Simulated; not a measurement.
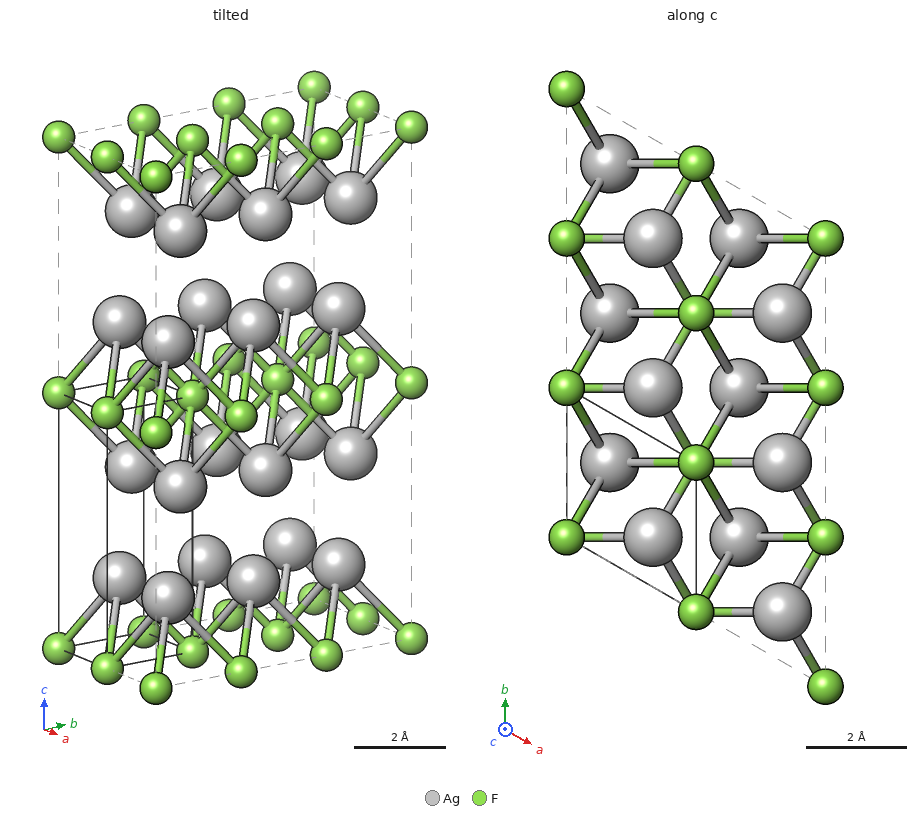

Ball-and-stick drawing of the structure, looking slightly off an axis and along the c axis. The picture spans 2×3×2 cells, one conventional unit cell being drawn with solid lines. Cell: a = 2.995 Å, b = 2.995 Å, c = 5.726 Å, α = 90.00°, β = 90.00°, γ = 120.00°.

Give a description of the structure.

- The stoichiometry is Ag₂F.
- Space group: P-3m1 (No. 164). Lattice: primitive hexagonal.
- The cell comprises 1 formula unit: 2 Ag, 1 F.
- Ag bonds to three F in a trigonal pyramidal arrangement at about 2.5 Å. Around each F lie six Ag at about 2.5 Å. Not all metal-metal contacts are counted.
- The bonds build Ag2F layers parallel to (001).

Origin of the cell: a structure listed in the Materials Project. Earlier steps of the study may have refined or changed the cell and positions. It was run through an electronic-structure code as a DFT input.

Run time: the PBE+D3(BJ) single point behind this (3 atoms in its input) took 1.5 s on one thread of Intel Xeon 6975P-C (Granite Rapids), with a peak memory of 0.37 GiB. The host was shared, and the program was a development build.
